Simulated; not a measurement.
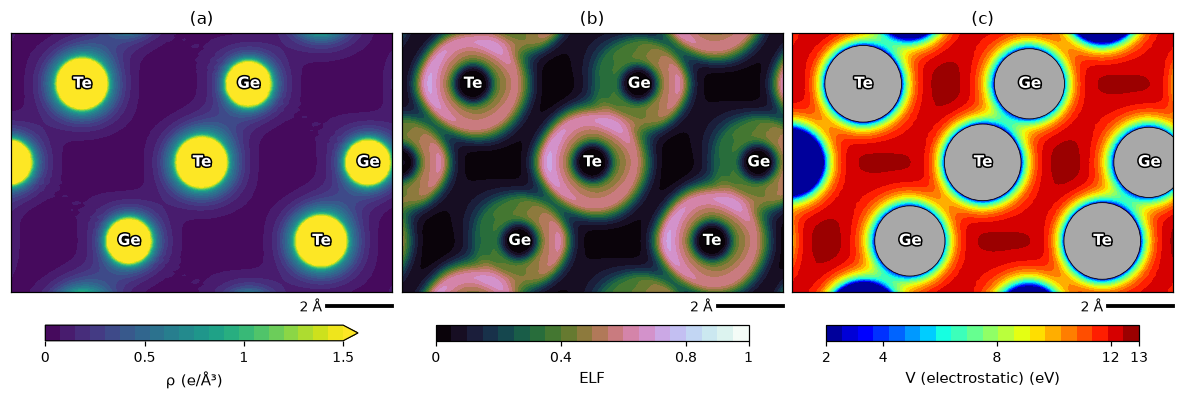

Figure 1: GeTe. (a) valence charge density (pseudo); (b) electron localisation function; (c) electrostatic potential energy of an electron on the (110) plane of the conventional cell. Grey discs cover the atomic cores in the potential map.

Space group R3m; a structure from a database of computed crystals, not necessarily the ambient phase.

The calculation used an electronic-structure code, the program Kohn-Sham DFT of a periodic cell, PBE, spin-orbit coupling, built-in PAW.

The density is the valence pseudo-density of a PAW calculation; it isn't the true density close to the nuclei.

Q: What do the fields say about this system?

A: The plane passes through Te and Ge nuclei. Ge–Te (2.81 Å): ρ at the midpoint is about 0.35 e/Å³; the ELF peaks at about 0.70 in the valence shell of Te, 1.3 Å from its nucleus, and is about 0.65 at the midpoint. Between the atoms the lowest density in this plane is 0.02 e/Å³. Outside the cores the potential energy rises away from the atoms and is highest about 2.5 Å from the nearest atoms; its zero is arbitrary.

The PBE band structure with spin-orbit coupling behind this (2 atoms in its input) took 34 s of wall time on 2 threads of Arm Neoverse V1, with a peak memory of 0.65 GiB. The host was shared, and the program was a development build.
